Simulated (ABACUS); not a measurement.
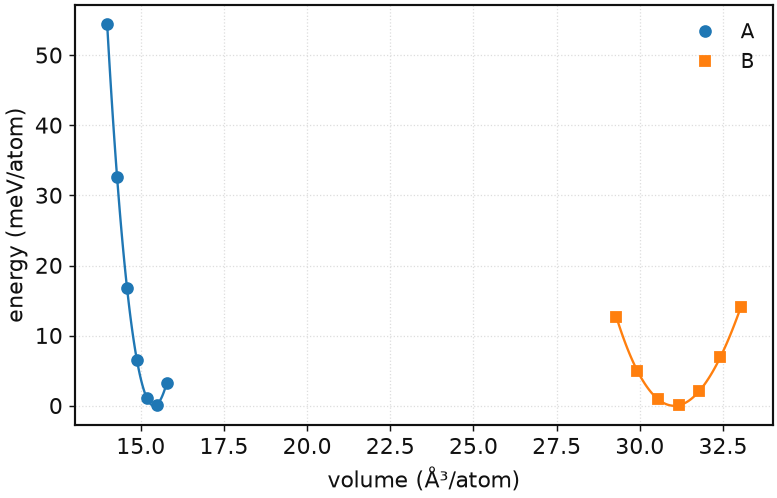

The figure compares two calculations of the energy against volume, each curve from its own zero. The first is for MgRh, space group Pm-3m (No. 221).

The cell holds 2 atoms.

Calculation (ABACUS 3.10.1): DFT in plane waves or numerical atomic orbitals with pseudopotentials, no spin polarisation; energies at scaled volumes of the given cell, shape and fractions fixed, counted from the fit's minimum, third-order Birch-Murnaghan fit. Level: PBE.

k mesh 9×9×9; occupations Fermi–Dirac; smearing width 0.05 eV; potentials PseudoDojo NC SR 0.4.1 PBE standard; wave cutoff 1361 eV; density cutoff 5442 eV; program settings basis DZP.

In the second, Rh is replaced by La on all its sites, which gives LaMg in the same structure. The second calculation uses wave cutoff 1510.232 eV and k mesh 7×7×7.

> Which of A and B is the second calculation, and what did the change do?

B. The equilibrium volume rises from 15.40 to 31.04 Å³/atom (+102 %) and the bulk modulus falls from 115 to 38 GPa (−67 %).

For both, limits of the calculation: home made orbitals.

V0 and the bulk modulus come from third-order Birch–Murnaghan fits.

Time and hardware: 16 timed runs behind this (PBE equation of state; inputs of 2 atoms) took 3.3 to 36 s of wall time each (median 4.8 s), on 4 MPI ranks of AMD EPYC 7B13 (Zen 3) or AMD EPYC 9B45 (Zen 5). Launch command: `OMP_NUM_THREADS=1 mpirun -np 4 abacus > log`. The hosts were shared with other jobs.
